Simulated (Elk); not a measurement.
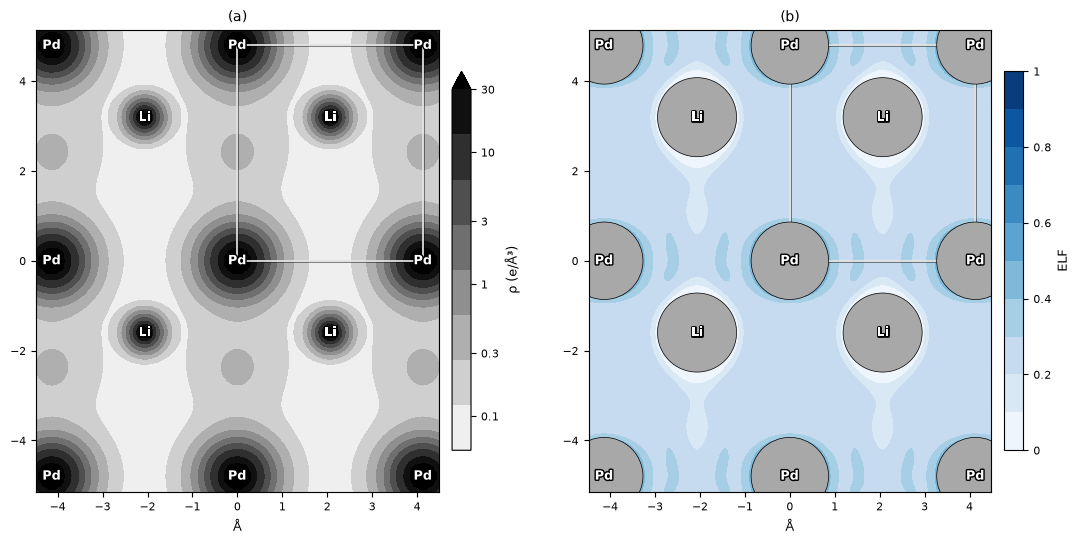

Figure. LiPd. (a) total electron density; (b) electron localisation function on the (110) plane of the conventional cell. Grey discs cover the atomic cores in the ELF map.

Space group P-6m2.

Computed with Elk Kohn-Sham DFT of a periodic cell, PBE, APW+lo converged in Elk.

**What do the fields say about this system?**

- The section cuts through Pd and Li sites.
- Li–Pd (2.61 Å): ρ is about 0.23 e/Å³ halfway; the ELF is about 0.25 at the midpoint (no shared electron pair shows on this line).
- Between the atoms the lowest density in this plane is 0.06 e/Å³.

Timing: the PBE single point behind this (2 atoms in its input) took 4.3 min of wall time on 4 threads of Arm Neoverse N1. Launch command: `OMP_NUM_THREADS=4 elk`. The host was shared, so the time is rough.
